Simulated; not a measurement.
The structure in question:

```xyz
15
Lattice="5.8310 0.0000 0.0000 -2.9155 5.0498 0.0000 0.0000 0.0000 4.7550" Properties=species:S:1:pos:R:3 pbc="T T T"
Na    0.0000    3.3665    0.2629
Na    2.9155    1.6833    4.4921
H     1.4706    0.7295    1.8836
H     4.4639    0.9088    1.8836
H     2.8120    3.4115    1.8836
H     1.4449    4.3203    2.8714
H    -1.5484    4.1410    2.8714
H     0.1035    1.6383    2.8714
Pt    0.0000    0.0000    0.0000
O     1.6768    0.1018    1.1561
O     4.9045    1.4012    1.1561
O     2.1653    3.5468    1.1561
O     1.2387    4.9480    3.5989
O    -1.9890    3.6486    3.5989
O     0.7502    1.5030    3.5989
```

**What would you see if this were drawn?**

The stoichiometry is Na₂H₆PtO₆. Space group P-3 (No. 147), lattice primitive hexagonal. It has 15 atoms to the cell (2 Na, 6 H, 1 Pt, 6 O). The polyhedra are PtO6 octahedra; they share no atoms with one another. Around each Na lie six O at 2.35 to 2.46 Å. Each H has one O at 0.98 Å. Pt is linked to six O in an octahedral arrangement at 2.04 Å. The coordination shell of O holds two Na, one H and one Pt (2.35 to 2.46 Å to Na, 0.98 Å to H, 2.04 Å to Pt). The contacts within bonding distance build Na2H6PtO6 layers parallel to (001).

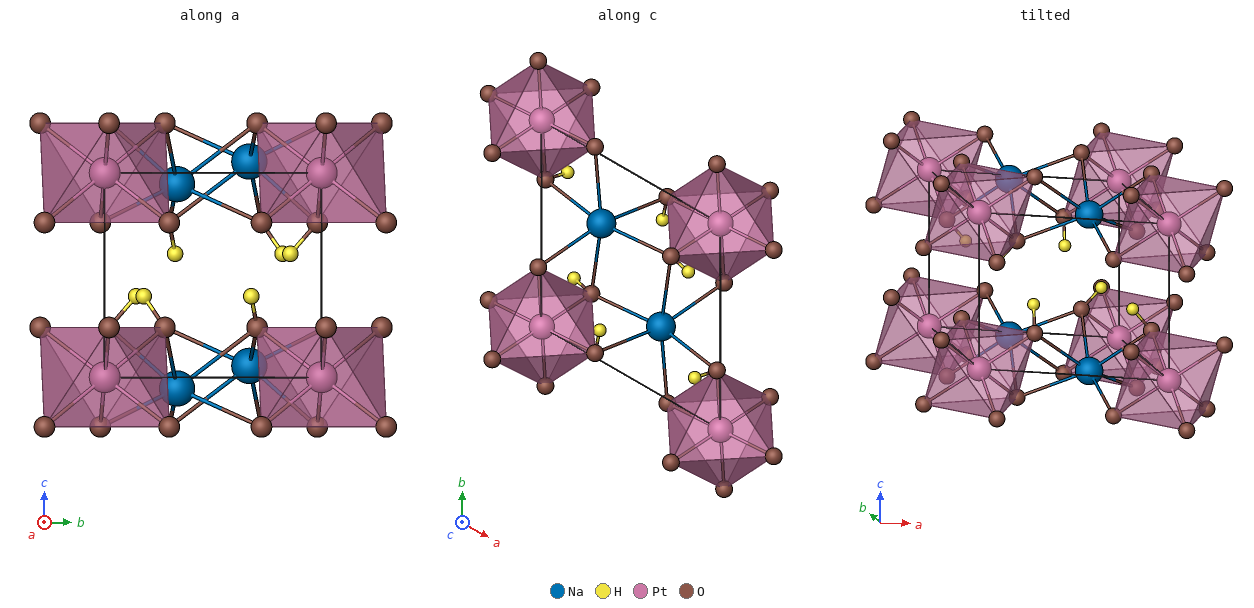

The figure gives a polyhedral picture of the atoms, viewed along the a axis, along the c axis and slightly off an axis. Thin lines show the conventional unit cell, with boundary atoms drawn in all their periodic places. Some atoms of the next cells are drawn as well. Colours: sodium blue, hydrogen yellow, platinum pink, oxygen brown.

The structure comes from a structure as deposited in the Crystallography Open Database. The atoms were relaxed in a fixed cell with DFT, PBE, plane-wave PAW, scalar-relativistic.

Time and hardware: the run behind this (15 atoms in its input) took 51 s of wall time on one thread of Intel Xeon Platinum 8375C (Ice Lake). Launch command: `dft run input.yaml --threads 1 --pin off --max-ram 2560MiB --backend cpu --events-out ev --progress --plain --runs-dir out`. The host was shared, so the time is rough. The program was a development build.
